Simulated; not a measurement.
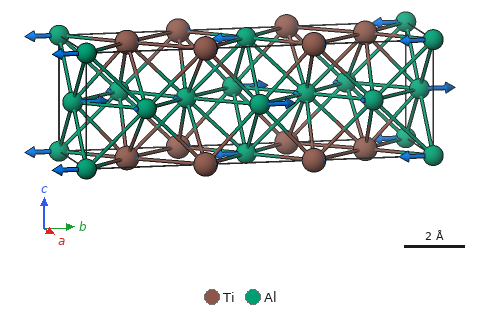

Normal modes of crystalline TiAl$_{2}$, space group Cmmm (No. 65), at the zone centre. The optical levels lie at 220, 233, 236, 243 (×2), 258, 282, 291, 307, 309, 315, 330, 339, 356 (×2) cm⁻¹. One mode is drawn. The blue arrows give the relative displacements of the atoms. The picture is a ball-and-stick view of the conventional cell (2 times the calculation's cell), seen slightly off an axis. Lengths and directions refer to the drawn axes.

All numbers below come from DFT PBEsol, scalar-relativistic, plane waves, PAW. (plane-wave cutoff 420 eV; k-point mesh 10 × 10 × 10; occupations fermi dirac; smearing width 0.15 eV; no spin polarisation)

The frequencies depend somewhat on the k-mesh and the smearing.

Q: To which level does it belong?

A: The level at 291 cm⁻¹. This is the B₂u mode, optical level 7 of 13, counted from below (close levels taken together), infrared-active by symmetry. The Al (2c) and Ti sublattices move against the Al (2a) and Al (4j) sublattices, along b; the kinetic energy is shared as Al 98 %, Ti 2 %. In this calculation the crystal has no gap, so free carriers would screen its infrared response.

Run time: a run of the PBEsol phonon calculation behind this took 5.6 min (wall time) on 2 threads of Intel Xeon Platinum 8259CL (Skylake/Cascade Lake), with a peak memory of 1.9 GiB. The command was `dft run input.yaml --threads 2 --pin off --max-ram 7168MiB --backend cpu --events-out ev --progress --plain --runs-dir out`. The host was shared with other jobs. The program was a development build.
